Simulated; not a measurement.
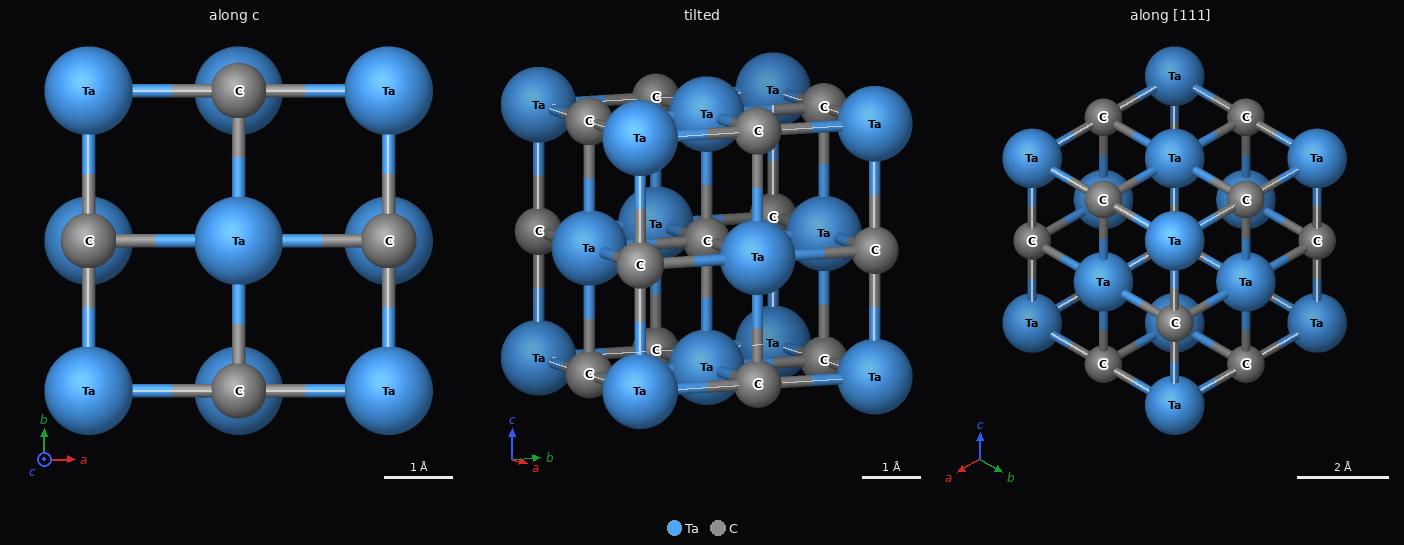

Figure: ball-and-stick view along the c axis, slightly off an axis and along [111]. The edges of the conventional unit cell are marked.

The cell is given by a = 4.476 Å, b = 4.476 Å, c = 4.476 Å, α = 90.00°, β = 90.00°, γ = 90.00°.

### Count the atoms and give the formula.

TaC. The cell holds 4 Ta, 4 C, counting shared atoms by their share.

### Determine the space group.

Fm-3m (No. 225), with Ta on 4a and C on 4b.

### What does the coordination shell of C look like?

Each C has six Ta in an octahedral arrangement at about 2.2 Å.

Its origin is a structure as deposited in the Crystallography Open Database. Earlier steps of the study may have refined or changed the cell and positions. A calculation with the program used it as input.

Run time: the PBE single point behind this (2 atoms in its input) took 4.6 min of wall time on one thread of Intel Xeon Platinum 8488C (Sapphire Rapids), with a peak memory of 1 GiB. The host was shared, and the program was a development build.
